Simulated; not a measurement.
**Geometry relaxation, with input and output: C₃H₅ (part 2 of 3)**

C₃H₅ (16 atoms in the cell); DFT PBEsol, scalar-relativistic, plane waves, PAW, no spin polarisation; cutoff 420 eV, 1×1×9 k-mesh, Gaussian smearing of 0.05 eV. The structure derives from an entry of the Crystallography Open Database. It belongs to a series of runs on one base structure; here: wire along [0 0 1], 6 atoms a period, capped with H.

Geometry of the input (Å; fractional positions):
```
12.9000  0.0000  0.0000
0.0000  13.2000  0.0000
0.0000  0.0000  3.5538
C  0.5344  0.5337  0.5000
C  0.6033  0.4663  0.2500
C  0.5344  0.3990  0.0000
C  0.3967  0.5337  0.0000
C  0.4656  0.4663  0.7500
C  0.4656  0.6010  0.2500
H  0.5832  0.5813  0.6771
H  0.6521  0.5140  0.0729
H  0.6521  0.4187  0.4271
H  0.5832  0.3514  0.8229
H  0.4857  0.3514  0.1771
H  0.3479  0.4860  0.1771
H  0.3479  0.5813  0.8229
H  0.4168  0.4187  0.5729
H  0.5143  0.6486  0.0729
H  0.4168  0.6486  0.4271
```

### What the program printed, continued
```
SCF iter   1: F=—  HF=-1638.838042 eV  |F-HF|=—  |Δ(HF+E_count)|=         —  Δρ=9.75e-4  dr2=2.85e-3  ethr=8.09e-6  ⟨swp⟩=2.2  Hψ=737  notcnv=0
preconditioner: auto → Resta (q_TF=auto, 1.668 Å⁻¹)  ε∞=1.4  [insulator: Δε(μ)=5.143 eV  Ē_g=13.361 eV  σ=0.050 eV  W_gap=1.00  n_scr=38 (ndim 8)  ℏωp=8.5 eV  f_vac=0.787  D(μ)=0.00/eV (n_scr^D=0)  ε∞_Penn≈1.4  vacuum switching on, ρ_ref=1.3e-2 e/Å³]
SCF iter   2: F=—  HF=-1638.837598 eV  |F-HF|=—  |Δ(HF+E_count)|=   4.44e-4  Δρ=4.68e-4  dr2=5.88e-4  ethr=8.09e-6  ⟨swp⟩=1.0  Hψ=165  notcnv=0
SCF iter   3: F=—  HF=-1638.837571 eV  |F-HF|=—  |Δ(HF+E_count)|=   2.70e-5  Δρ=7.13e-5  dr2=5.17e-5  ethr=1.73e-6  ⟨swp⟩=2.2  Hψ=227  notcnv=0
SCF iter   4: F=—  HF=-1638.837571 eV  |F-HF|=—  |Δ(HF+E_count)|=   5.87e-7  Δρ=2.00e-5  dr2=1.32e-6  ethr=1.52e-7  ⟨swp⟩=2.0  Hψ=230  notcnv=0
SCF iter   5: F=—  HF=-1638.837480 eV  |F-HF|=—  |Δ(HF+E_count)|=   9.13e-5  Δρ=4.92e-6  dr2=1.20e-7  ethr=3.87e-9  ⟨swp⟩=2.0  Hψ=241  notcnv=0
SCF iter   6: F=-1638.837480 eV  HF=-1638.837480 eV  |F-HF|=7.36e-10  |Δ(HF+E_count)|=   8.40e-8  Δρ=9.59e-7  dr2=4.98e-9  ethr=1.14e-10  ⟨swp⟩=16.0  Hψ=1214  notcnv=0
SCF 7 converged in 6 iterations: F = -1638.837480 eV  dr2 = 4.98e-9
relax step   7: F+E_penalty+E_count = -1638.83748010 eV  Δ(F+E_penalty+E_count) = +6.007e-4 eV  max|allowed force component| = 1.502e-2 eV/Å  Δτ_max = 0.0113 Å  P = -0.016 GPa  Ω = 650.911 Å³  energy of the carried Pulay correction = -2.470e-3 eV  fix = [a, b, alpha, beta, gamma]  reactions: a -0.018, b -0.015 GPa; alpha +0.001, beta +0.001, gamma -0.005 GPa/rad  (6 SCF iters, dr2 threshold 3.89e-8 eV, accepted)
iter 1 solved again at ethr=3.33e-7 eV; its pass at ethr=3.10e-3 eV (dr2=1.13e-4 eV) is discarded
SCF iter   1: F=—  HF=-1638.838261 eV  |F-HF|=—  |Δ(HF+E_count)|=         —  Δρ=5.09e-5  dr2=7.94e-7  ethr=3.33e-7  ⟨swp⟩=4.8  Hψ=1577  notcnv=0  defer=2
preconditioner: auto → Resta (q_TF=auto, 1.668 Å⁻¹)  ε∞=1.4  [insulator: Δε(μ)=5.132 eV  Ē_g=13.327 eV  σ=0.050 eV  W_gap=1.00  n_scr=38 (ndim 8)  ℏωp=8.5 eV  f_vac=0.786  D(μ)=0.00/eV (n_scr^D=0)  ε∞_Penn≈1.4  vacuum switching on, ρ_ref=1.3e-2 e/Å³]
SCF iter   2: F=—  HF=-1638.839534 eV  |F-HF|=—  |Δ(HF+E_count)|=   1.27e-3  Δρ=2.55e-5  dr2=1.94e-7  ethr=2.34e-9  ⟨swp⟩=2.8  Hψ=278  notcnv=0
SCF iter   3: F=—  HF=-1638.840237 eV  |F-HF|=—  |Δ(HF+E_count)|=   7.03e-4  Δρ=5.59e-6  dr2=3.97e-8  ethr=5.71e-10  ⟨swp⟩=3.8  Hψ=409  notcnv=0  defer=4
SCF iter   4: F=—  HF=-1638.840316 eV  |F-HF|=—  |Δ(HF+E_count)|=   7.95e-5  Δρ=4.94e-7  dr2=1.30e-9  ethr=1.17e-10  ⟨swp⟩=2.0  Hψ=252  notcnv=0  defer=17
SCF iter   5: F=—  HF=-1638.840318 eV  |F-HF|=—  |Δ(HF+E_count)|=   1.41e-6  Δρ=1.24e-7  dr2=9.75e-11  ethr=3.83e-12  ⟨swp⟩=2.0  Hψ=228  notcnv=0  defer=23
SCF iter   6: F=-1638.840318 eV  HF=-1638.840318 eV  |F-HF|=3.52e-9  |Δ(HF+E_count)|=   2.91e-9  Δρ=5.92e-8  dr2=2.62e-11  ethr=1.00e-12  ⟨swp⟩=19.6  Hψ=1252  notcnv=0
SCF 8 converged in 6 iterations: F = -1638.840318 eV  dr2 = 2.62e-11
relax step   8: F+E_penalty+E_count = -1638.84031775 eV  Δ(F+E_penalty+E_count) = -2.838e-3 eV  max|allowed force component| = 1.453e-2 eV/Å  Δτ_max = 0.0000 Å  P = -0.014 GPa  Ω = 650.911 Å³  fix = [a, b, alpha, beta, gamma]  reactions: a -0.018, b -0.015 GPa; alpha +0.001, beta +0.001, gamma -0.005 GPa/rad  stress off target by 7.90e-3 GPa on what of the cell is left free  SCF on the basis re-selected at this cell (its energy is not comparable with the rows above)  (6 SCF iters)
```

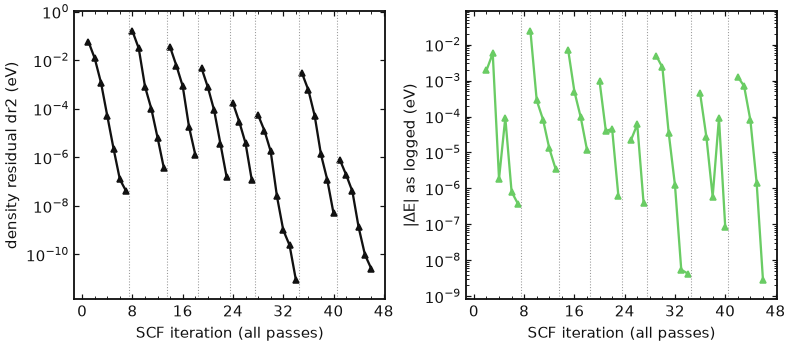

**Figure 1.** Convergence of the self-consistent field: density residual dr2 and size of the energy change against the SCF iteration. The dotted lines part the SCF passes of the relaxation: geometry steps, rejected trials and re-solves on a re-selected basis. The 8 passes take 4 to 7 iterations each, 46 in all.

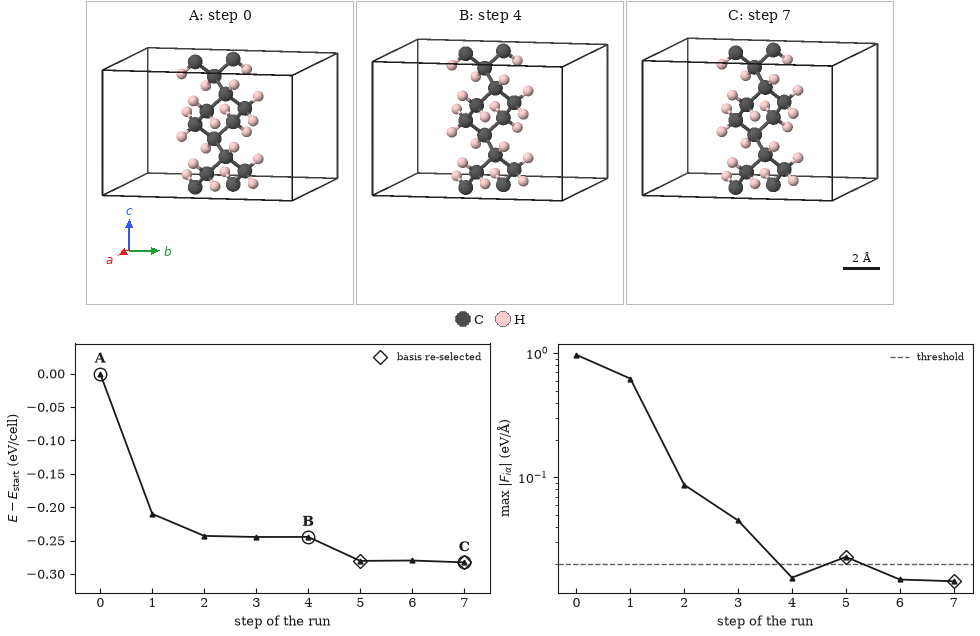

**Figure 2.** Frames of the relaxation (ball-and-stick view of the 2 repeat of the cell, with the vacuum cut short, seen slightly off an axis) above the curves, on which the letters mark them (the first geometry is step 0 here and step 1 in the log).

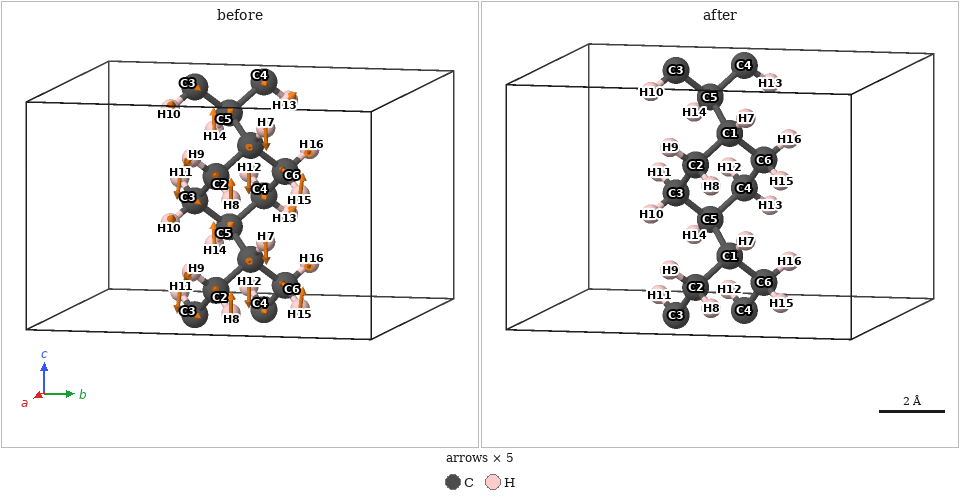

**Figure 3.** Before (left) and after (right) the relaxation, at one scale (ball-and-stick view of the 2 repeat of the cell, with the vacuum cut short, seen slightly off an axis). The orange arrows give the displacements (without the part carried along by the change of the cell), magnified 5 times. Over 5 geometry steps the energy falls by 0.280 eV per cell of the calculation. Largest force component: 0.97 eV/Å at the start, 0.015 eV/Å at the end. 1 further SCF at an unchanged geometry re-selected the plane-wave basis for the new cell. The largest moves relative to the cell, 0.14 Å, are those of H7, H8, H11, H12, H14 and H15. Largest moves by element: H 0.14 Å, C 0.06 Å. Along the periodic axis the drawn cell goes c 7.108 → 7.645 Å (+7.6 %). Distances before and after: C1–H7 1.090 → 1.106 Å, C2–H9 1.090 → 1.102 Å, C2–C3 1.539 → 1.527 Å, C1–C5 1.539 → 1.546 Å. Among the angles that change: H12–C4–H13 109.5° → 105.4°, C2–C1–C5 109.5° → 113.0°, C5–C4–C6 109.5° → 112.4°. The energy change given includes the shifts at the re-selections in mid-walk, which come without any move. A last SCF at the same geometry on a re-selected plane-wave basis shifts the energy by −2.8 meV per cell of the calculation. (Atoms are counted from 1 in the order of the input.)

```
basis re-selected at this cell: Δ(F+E_penalty+E_count) = -2.838e-3 eV, ΔP = +0.002 GPa vs the last step (what re-selecting the basis moved, of the pressure what is left beyond the Pulay correction that the steps carried, after the strain that the cell walked since its last selection, with what the two solves' SCF thresholds leave and, on support functions, any second-order correction that the steps lacked; it is no measure of the basis error at this ecutwfc). This SCF's stress stands 7.90e-3 GPa from its target on what of the cell is left free (relax.cell.stress_tol is 3.00e-2 GPa) and its largest allowed force component is 1.45e-2 eV/Å (relax.f_tol is 2.00e-2 eV/Å): within both
WARN: The output density's exchange-correlation potential varies sharply where the density is thin. Do not read a vacuum level from v_tot or v_xc, or from such a field of the output density. On a cell that repeats whose density bears no net charge and no dipole along the vacuum's axis use v_es (v_loc + v_h of the components); under efield.dipole_correction with no amplitude use v_es + v_field, which holds any external_charges[].barrier, or the levels of the report's work_function block, which leave it out; under a non-zero efield.amplitude the vacuum is tilted and has no level; on a cell that repeats and bears such a dipole with no correction it is tilted too, and efield.dipole_correction with no amplitude gives each side of its ramp a level where efield: is served; in a cell that repeats whose density bears a net charge (total_charge, or a fill off its count) it is curved and has none; of a slab under crystal.periodic whose density bears no net charge use v_es, which has a level on each side, short of where the two are joined; of another it falls or rises all the way out and has none; of a slab beside external_charges read slab_vacuum_level instead, which it has where they leave it neutral. The grid or the basis barely resolves most such structure, and the values can differ between equally converged runs; as a rule a tighter scf.convergence.dr2_threshold does not remove it. Where the density itself ripples (under the LDA too) a higher basis.ecutwfc lessens it. The files hold the spikes' plane waves up to the density's cutoff. Files: v_tot_of_output_density and the like, and their columns of v_z.tsv (output.write_potential); v_xc_of_output_density and the like, and their columns of v_comp_z.tsv (output.write_potential_components). Measured: with its Gaussian average of σ = 0.25 Å subtracted twice, the exchange-correlation potential is over 0.1 eV at 248 of the grid points where the equally averaged density (valence and model cores) is under 1e-3 e/Å³, and 0.287 eV at the most among them, at an averaged density of 4.7e-7 e/Å³. The input density's (outcome.potential() and, of a run that writes arrays, v_tot and v_xc) is over 0.1 eV, so measured, at 135 points of its own thin density, 0.247 eV at the most. See output.write_potential in the manual, Limitations
SCF converged after 6 iterations
Free energy (F): -1638.840318 eV
Harris-Foulkes:  -1638.840318 eV  (|F-HF|=3.52e-9)
Internal energy: -1638.840318 eV  (E = F + TS)
E sigma→0 (E₀):  -1638.840318 eV
Fermi energy:    -2.317003 eV
--- Per-component energies (eV) ---
  E_band       = -352.938635
  E_kinetic    = 686.817302
  E_local      = -7574.088495  (includes V_loc(G=0)·N_el)
  E_nonlocal   = 177.939655
  E_hartree    = 3438.648416
  E_xc         = -376.163434
  E_vxc        = -472.723158  (∫ρ·V_xc dr)
  E_paw        = -577.932659  (= ΣΔE_a)
  E_vpaw       = -48.167288  (= ΣTr[D̂ρ^β])
  E_aug_tail   = -0.013457  (compensation charges beyond the density's cutoff)
  E_ewald      = 2585.825750
  E_core_change = 0.126603  (= ΣΔE_core)
  E_smearing   = -0.000000  (= −TS)
  E_closure    = -0.000000  (closes the sum)
  Σ components = -1638.840318   (vs F -1638.840318, Δ=0.00e0)
--- Forces (eV/Å), atoms counted from 1 ---
  atom   1  C     -0.01074749    -0.01073596    -0.01453279
  atom   2  C     -0.00847637     0.00943859    -0.00780734
  atom   3  C     -0.00942597     0.00847762     0.00781093
  atom   4  C      0.00847637    -0.00943859     0.00780734
  atom   5  C      0.01074749     0.01073596     0.01453279
  atom   6  C      0.00942597    -0.00847762    -0.00781093
  atom   7  H      0.00340433     0.00334074    -0.00314181
  atom   8  H     -0.00829723    -0.00041005     0.00629993
  atom   9  H     -0.00224754    -0.00277328     0.00104784
  atom  10  H      0.00277953     0.00227345    -0.00105288
  atom  11  H      0.00037726     0.00829761    -0.00627068
  atom  12  H      0.00829723     0.00041005    -0.00629993
  atom  13  H      0.00224754     0.00277328    -0.00104784
  atom  14  H     -0.00340433    -0.00334074     0.00314181
  atom  15  H     -0.00037726    -0.00829761     0.00627068
  atom  16  H     -0.00277953    -0.00227345     0.00105288
  max |Σ_I F_I| component: 1.73e-18 eV/Å
--- Stress (GPa, compression-positive) ---
       -0.018263       0.004978      -0.000661
        0.004978      -0.014957      -0.000671
       -0.000661      -0.000671      -0.007895
  P = ⅓ Tr σ = -0.0137 GPa (-0.137 kbar)
--- Band table (eV; the first three rows and the last of 5) ---
  k-point 0: bands = ["-20.0952", "-17.2230", "-15.9476", "-14.1662", "-13.1328", "-10.4243", "-10.1089", "-9.9031", "-9.4721", "-8.4731", "-8.3912", "-8.1049", "-7.5788", "-7.0044", "-5.9693", "-5.0437", "-4.8979", "0.2639", "0.5028", "1.0104", "1.2002", "1.5515", "1.6663", "2.1878", "2.2401", "2.5412", "2.8659", "3.2090", "3.5563", "3.8835", "4.1850", "4.2908", "4.3682"]
  k-point 1: bands = ["-20.0097", "-17.1670", "-16.1295", "-14.1004", "-13.1999", "-10.9097", "-10.2384", "-9.3243", "-9.2693", "-9.0089", "-8.1745", "-7.8031", "-7.7008", "-6.9209", "-5.9104", "-5.1518", "-5.0563", "0.3995", "0.6296", "1.1017", "1.3087", "1.6583", "1.8114", "2.3137", "2.3409", "2.6859", "2.9895", "3.2105", "3.6861", "4.0077", "4.1782", "4.4207", "4.4993"]
  k-point 2: bands = ["-19.7565", "-17.0126", "-16.6309", "-13.8836", "-13.3995", "-11.2204", "-10.7712", "-9.4939", "-9.1124", "-8.2815", "-7.9629", "-7.8968", "-7.5873", "-6.6730", "-5.7952", "-5.4760", "-5.4513", "0.7938", "0.9870", "1.3969", "1.6422", "1.9746", "2.2259", "2.6599", "2.6876", "3.1034", "3.3283", "3.4113", "4.0000", "4.3395", "4.4105", "4.5710", "4.7338"]
  k-point 4: bands = ["-18.8302", "-18.0046", "-16.6480", "-13.9070", "-12.9791", "-12.3377", "-10.8451", "-9.8758", "-9.5146", "-7.6441", "-7.4942", "-7.2941", "-6.8863", "-6.3912", "-6.3562", "-6.2109", "-5.7071", "2.1385", "2.2508", "2.6472", "2.8118", "2.9346", "3.1548", "3.3192", "3.7406", "3.7605", "3.8441", "3.9008", "4.1200", "4.2281", "4.5974", "4.6648", "4.7176"]
--- Relaxed structure (6 steps of the walk, 6 accepted, 2 SCFs on fresh bases) ---
  F+E_penalty+E_count = -1638.84031775 eV   max|allowed force component| = 1.453e-2 eV/Å   (the final SCF, on the basis selected at the relaxed cell)
  cell:  # Å, volume = 650.9114 Å³
    - [12.9, -4.930166215155335e-112, 1.3232060254996494e-113]
    - [-5.044821243414761e-112, 13.2, 4.1228687745845154e-113]
    - [3.645288203804103e-114, 1.1099915980040309e-113, 3.8225946560630435]
  atoms:
    - { symbol: C, position: [0.531762293581507, 0.5310295088488524, 0.4911568457190827] }
    - { symbol: C, position: [0.5998566257838482, 0.46456558033335776, 0.2547388054510819] }
    - { symbol: C, position: [0.5362217793979703, 0.40239873283993566, -0.004738522055274762] }
    - { symbol: C, position: [0.4001433742161516, 0.5354344196666423, -0.004738805451081897] }
    - { symbol: C, position: [0.468237706418493, 0.46897049115114764, 0.7588431542809173] }
    - { symbol: C, position: [0.46377822060202956, 0.5976012671600643, 0.25473852205527475] }
    - { symbol: H, position: [0.5837702439810769, 0.5818373066976853, 0.6398010369224536] }
    - { symbol: H, position: [0.6536239272416267, 0.5144035071461972, 0.10931624495040214] }
    - { symbol: H, position: [0.6497341854126298, 0.41424938652758075, 0.41175264009440055] }
    - { symbol: H, position: [0.5876913008853148, 0.3536370414305887, 0.8382492258583798] }
    - { symbol: H, position: [0.485204525733396, 0.3498712028576864, 0.1406803535515554] }
    - { symbol: H, position: [0.34637607275837307, 0.48559649285380274, 0.14068375504959782] }
    - { symbol: H, position: [0.3502658145873701, 0.5857506134724192, 0.8382473599055994] }
    - { symbol: H, position: [0.41622975601892287, 0.41816269330231476, 0.6101989630775464] }
    - { symbol: H, position: [0.5147954742666038, 0.6501287971423135, 0.10931964644844457] }
    - { symbol: H, position: [0.4123086991146849, 0.6463629585694115, 0.41175077414162004] }
--- Löwdin populations: 16 sites ---
  site symbol       q [e]
     0      C      4.1104
     1      C      4.2898
     2      C      4.2898
     3      C      4.2898
     4      C      4.1104
     5      C      4.2898
     6      H      0.8384
     7      H      0.8267
     8      H      0.8229
     9      H      0.8229
    10      H      0.8267
    11      H      0.8267
    12      H      0.8229
    13      H      0.8384
    14      H      0.8267
    15      H      0.8229
  spilling = 0.010145 (of n_electrons = 34.000000)
```

### File populations.tsv
```
# site	symbol	l	j	q
# orbitals = lowdin
# n_electrons = 34.000000
# spilling = 0.010145
0	C	0_2S	-	0.965726
0	C	1_2P	-	3.144631
1	C	0_2S	-	0.999394
1	C	1_2P	-	3.290376
2	C	0_2S	-	0.999395
2	C	1_2P	-	3.290373
3	C	0_2S	-	0.999394
3	C	1_2P	-	3.290376
4	C	0_2S	-	0.965726
4	C	1_2P	-	3.144631
5	C	0_2S	-	0.999395
5	C	1_2P	-	3.290373
6	H	0_1S	-	0.838423
7	H	0_1S	-	0.826720
8	H	0_1S	-	0.822890
9	H	0_1S	-	0.822890
10	H	0_1S	-	0.826722
11	H	0_1S	-	0.826720
12	H	0_1S	-	0.822890
13	H	0_1S	-	0.838423
14	H	0_1S	-	0.826722
15	H	0_1S	-	0.822890
```

The PBEsol cell relaxation behind this (16 atoms in its input) took 19 s (wall time) on 4 threads of Arm Neoverse V2, with a peak memory of 0.97 GiB. Command: `dft run input.yaml --threads 4 --pin off --max-ram 11264MiB --backend cpu --events-out ev --progress --plain --runs-dir out`. The host was shared, and the program was a development build.
